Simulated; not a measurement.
# Cd₁₆Te₁₅As (cell with a defect): what the fields show

The calculation's input:

```
crystal:
  lattice:
    - [-6.617373249, 6.617373249, -6.617373249]
    - [-6.617373249, -6.617373249, 6.617373249]
    - [6.617373249, 6.617373249, 6.617373249]
  atoms:
    - { symbol: Cd, position: [0.0010650516, -0.0050684197, -0.0021210551], spin: 0.2 }
    - { symbol: Cd, position: [0.75, 0.25, 0.0] }
    - { symbol: Cd, position: [0.7514707042, 0.0010389832, 0.2498713207], spin: 0.2 }
    - { symbol: Cd, position: [0.5, 0.5, 0.0] }
    - { symbol: Cd, position: [0.5, 0.25, 0.25] }
    - { symbol: Cd, position: [0.5, 0.0, 0.5] }
    - { symbol: Cd, position: [0.25, 0.75, 0.0] }
    - { symbol: Cd, position: [0.25, 0.5, 0.25] }
    - { symbol: Cd, position: [0.2422640447, 0.2473124919, 0.4909977495], spin: 0.2 }
    - { symbol: Cd, position: [0.25, 0.0, 0.75] }
    - { symbol: Cd, position: [0.0027490308, 0.7506816479, 0.2597135617], spin: 0.2 }
    - { symbol: Cd, position: [0.0, 0.5, 0.5] }
    - { symbol: Cd, position: [0.0, 0.25, 0.75] }
    - { symbol: Cd, position: [0.75, 0.75, 0.5] }
    - { symbol: Cd, position: [0.75, 0.5, 0.75] }
    - { symbol: Cd, position: [0.5, 0.75, 0.75] }
    - { symbol: As, position: [0.0013096665, 0.0002879505, 0.2451118274], spin: 0.2 }
    - { symbol: Te, position: [0.75, 0.25, 0.25] }
    - { symbol: Te, position: [0.75, 0.0, 0.5] }
    - { symbol: Te, position: [0.5, 0.5, 0.25] }
    - { symbol: Te, position: [0.5, 0.25, 0.5] }
    - { symbol: Te, position: [0.5, 0.0, 0.75] }
    - { symbol: Te, position: [0.25, 0.75, 0.25] }
    - { symbol: Te, position: [0.25, 0.5, 0.5] }
    - { symbol: Te, position: [0.25, 0.25, 0.75] }
    - { symbol: Te, position: [0.25, 0.0, 0.0] }
    - { symbol: Te, position: [0.0, 0.75, 0.5] }
    - { symbol: Te, position: [0.0, 0.5, 0.75] }
    - { symbol: Te, position: [0.0, 0.25, 0.0] }
    - { symbol: Te, position: [0.75, 0.75, 0.75] }
    - { symbol: Te, position: [0.75, 0.5, 0.0] }
    - { symbol: Te, position: [0.5, 0.75, 0.0] }
  host:
    lattice:
      - [0.0, 3.3086866245, 3.3086866245]
      - [3.3086866245, 0.0, 3.3086866245]
      - [3.3086866245, 3.3086866245, 0.0]
    atoms:
      - { symbol: Cd, position: [0.0, 0.0, 0.0] }
      - { symbol: Te, position: [0.25, 0.25, 0.25] }
basis:
  ecutwfc: 420
  xc_grid: 2
kpoints:
  mp_grid: { grid: [2, 2, 2], shift: [0.5, 0.5, 0.5] }
hamiltonian:
  xc: pbe
scf:
  occupations: { method: gaussian, width: 0.01 }
output:
  forces: true
  stress: false
  eigenvalues: true
  populations: true
  charged_corrections:
    defect_position: [0.0, 0.0, 0.25]
    epsilon: [[12.5827, 0.0, 0.0], [0.0, 12.5827, 0.0], [0.0, 0.0, 12.5827]]
  write_density: true
  write_potential: true
  elf: true
  volumetric_format: npy
magnetization:
  spin_polarized: true
relax:
  adjacent_minimum: "off"
  f_tol: 0.025
  max_steps: 60
```

Run with:

```sh
dft run input.yaml --threads 8 --pin off --max-ram 22528MiB --backend cpu --events-out ev --progress --plain --runs-dir out
```

The fields are those of the relaxed geometry.

Spin-polarised.

These are results of DFT PBE, scalar-relativistic, plane waves, PAW, not measurements.

Core electrons are frozen (PAW), and the valence fields are smoothed inside the atomic spheres.

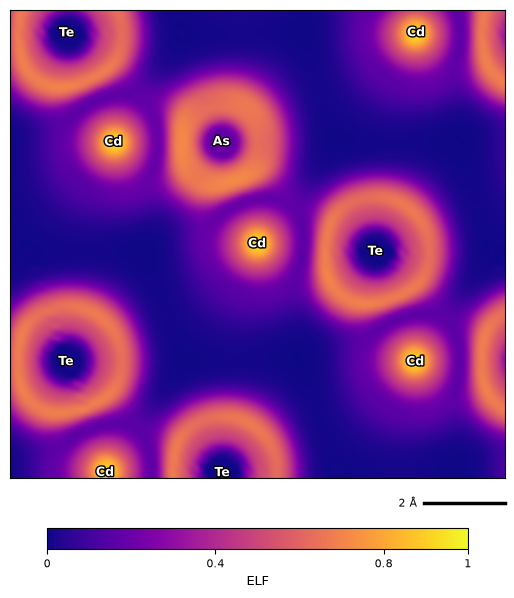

Figure 1. ELF on the (100) plane of the calculation cell.

Interpret the plot.

The section cuts through Cd, As and Te sites.
Cd–As (2.65 Å): the ELF is about 0.45 at the midpoint.
Cd–Te (2.88 Å): the ELF peaks at about 0.65 in the valence shell of Te, 1.3 Å from its nucleus, and drops to about 0.15 between the two atoms.
Cd–Te (2.91 Å): the ELF peaks at about 0.70 in the valence shell of Te, 1.2 Å from its nucleus, and drops to about 0.15 between the two atoms.
The features right at Cd lie inside the PAW spheres, where the map follows smoothed inner orbitals and isn't to be read closely.

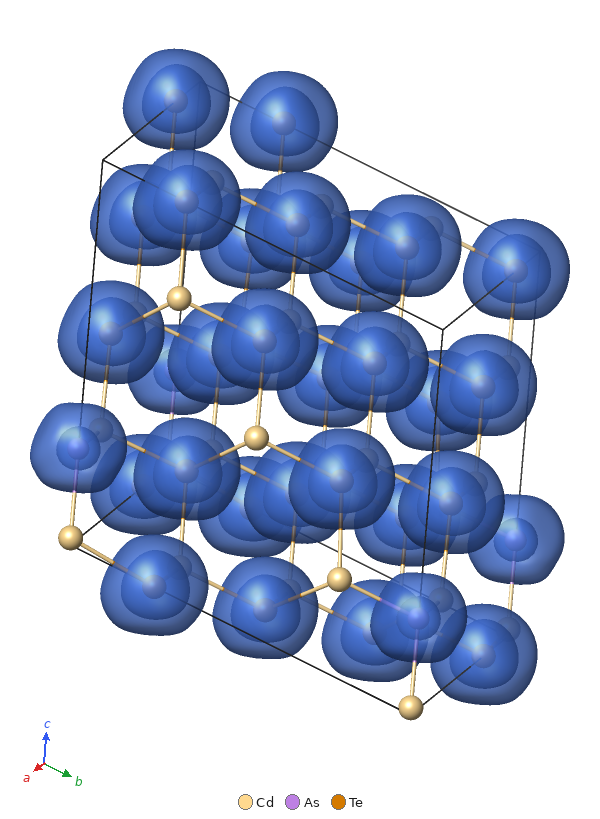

Figure 2. Isosurface of the ELF at 0.55 (blue), seen slightly off an axis. Core shells and regions of very low density are left out. Sticks mark near contacts.

Describe the localisation domains.

The surface consists of one region wrapped around As (its valence shell) and 15 regions wrapped around Te (the valence shell of each), counted in one cell of 32 atoms. Any copies at cell faces, edges or corners count once. Profiles from the grid: Cd–Te (2.87 Å): the ELF is about 0.50 at the midpoint and 0.15 at its lowest between the atoms.

Does the calculation give a band gap?

It has no gap at the Fermi level in this calculation.

The PBE relaxation behind this (32 atoms in its input) took 11 min of wall time on 8 threads of Intel Xeon at 2.1 GHz (Emerald Rapids), with a peak memory of 12 GiB. The machine was shared, so the time is rough. The program was a development build.
